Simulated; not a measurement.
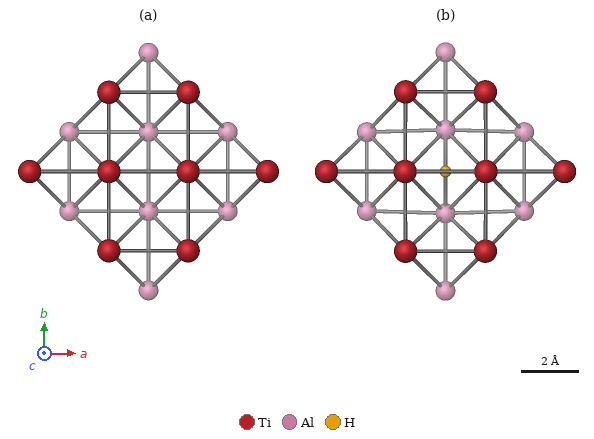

Left: perfect TiAl. Right: the same region with one point defect, after relaxing the atoms in a supercell of 32 sites. Style: ball-and-stick. Shown: the atoms within 4.6 Å of one point, in a slice 4.2 Å thick across the line of sight, along the c axis.

All numbers below come from DFT PBE, scalar-relativistic, plane waves, PAW. Settings: plane-wave cutoff 420 eV; k-point mesh 4 × 4 × 4; occupations gaussian; smearing width 0.1 eV; no spin polarisation. The cell is small and the k-mesh coarse, so the numbers are rough. The axes drawn are those of the host's conventional cell.

Q: Which defect is it?

A: An extra hydrogen atom is put between the host's atoms (an interstitial).

The charge state of the cell is 0.

Q: What does the relaxation do around it?

A: The H atom starts with 2 Al at 1.74 Å, 2 Ti at 1.74 Å around its place and ends with 2 Ti at 1.78 Å, 2 Al at 1.82 to 1.83 Å. Of the host's atoms, an aluminium atom moves furthest from its site, by 0.09 Å.

Wall times, where recorded: PBE single point (32 atoms), 26 s; PBE relaxation (33 atoms), 8.9 min. They ran on 4 threads of Arm Neoverse V1. Each time covers all that its run computed. The machines were shared, so the times are rough. The program was a development build.
